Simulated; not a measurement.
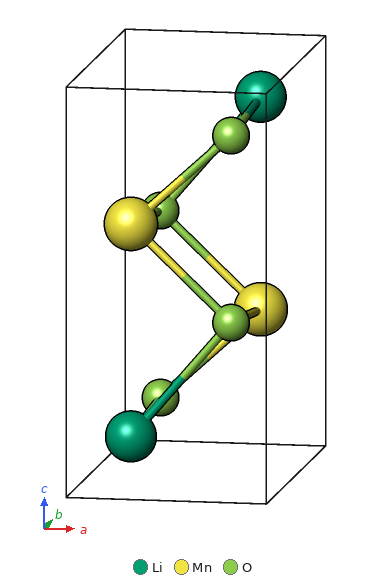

The figure gives a ball-and-stick picture of the atoms, viewed slightly off an axis. Lines trace the edges of the simulation cell.

```
CELL_PARAMETERS angstrom
2.83632 0.00000 0.00000
0.00000 4.59917 0.00000
0.00000 0.00000 5.80911
ATOMIC_POSITIONS crystal
Li 0.25000 0.25000 0.11758
Li 0.75000 0.75000 0.88242
Mn 0.25000 0.25000 0.63538
Mn 0.75000 0.75000 0.36462
O 0.25000 0.75000 0.14153
O 0.75000 0.25000 0.85847
O 0.25000 0.75000 0.59730
O 0.75000 0.25000 0.40270
```

Run with DFT, PAW plane waves, PBE+U and these settings: a 420 eV plane-wave basis, k-points on a 6×4×3 grid, Fermi-Dirac smearing of 0.1 eV, U_eff = 1.26 eV on Mn d, collinear spins.

What magnetic order and moments does the run give?

In the lowest state found: antiferromagnetic (within this cell). Site moments: 1 Mn +3.2 μB and 1 Mn −3.2 μB. The net spin moment of the whole cell is 0.0 μB.

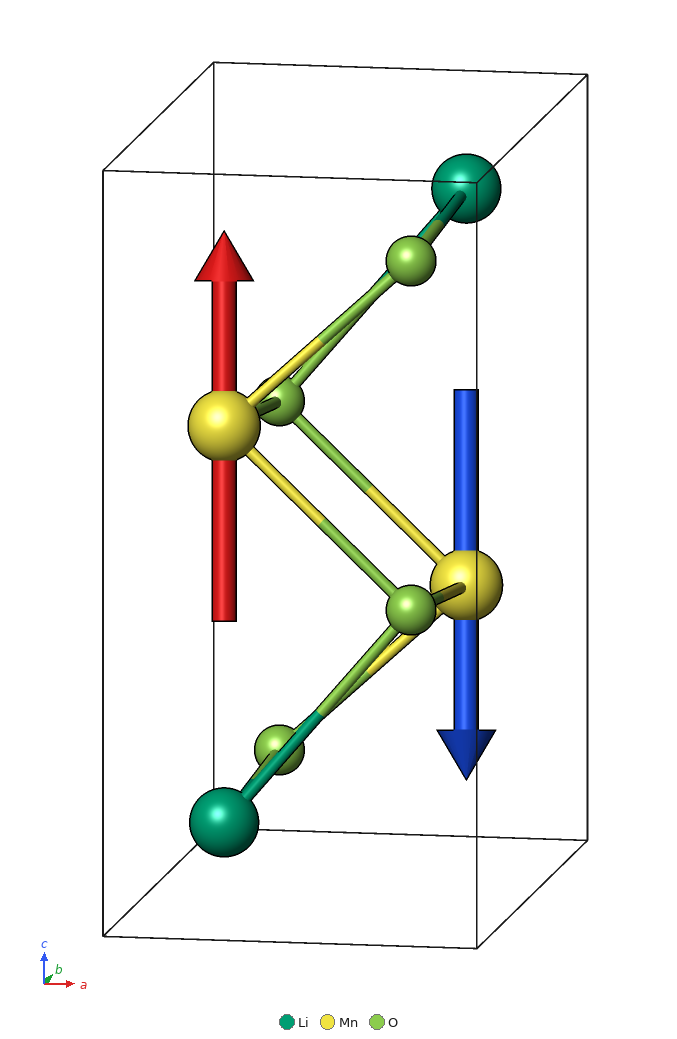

Arrows are the site magnetic moments above 0.25 μB (those induced on non-metal atoms are left out); longer means larger, and red and blue are up and down (without spin-orbit coupling the axis itself is arbitrary).

The structure was taken from a structure as deposited in the Crystallography Open Database, scaled to 103.3 % of the listed volume. The atoms were relaxed in a fixed cell with the program, DFT, PAW plane waves, PBE+U.

Cost: the run behind this (8 atoms in its input) took 48 s of wall time on 2 threads (processor not recorded). Command: `dft run input.yaml --threads 2 --pin off --max-ram 4096MiB --backend cpu --events-out ev --progress --plain --runs-dir out`. The program was a development build.
